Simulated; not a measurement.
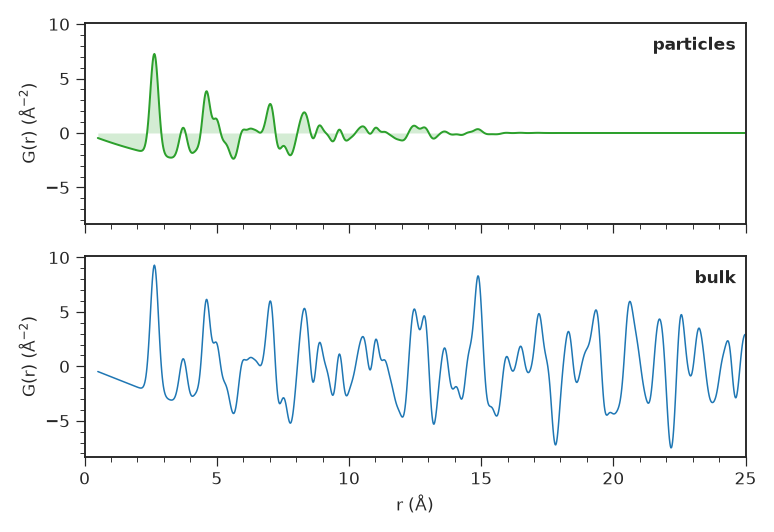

Computed X-ray G(r), with each pair weighted by the product of the atomic numbers (X-ray weights at Q = 0) and a uniform peak width σ = 0.15 Å, for spherical particles of Ru with the bulk structure: the bulk G(r) is multiplied by the envelope of a sphere of diameter D, 1 − 3r/2D + r³/2D³, with no surface relaxation. The number density is 0.0764 atoms per Å³. Basis of the simulation: coordinates from a relaxation with the program, DFT, LDA (PW92), plane waves (420 eV) with PAW, scalar-relativistic.

Question: How large are the particles?

Answer: About 18 Å (1.8 nm): the signal is half of the bulk amplitude at r ≈ 6.2 Å and vanishes at r = D, fading from view somewhat earlier.

Question: Roughly how many atoms does one particle hold?

Answer: About 230 (number density 0.0764 Å⁻³ times πD³/6).

Cost: the run behind this (2 atoms in its input) needed 25 s on one thread (processor not recorded). The program was a development build.
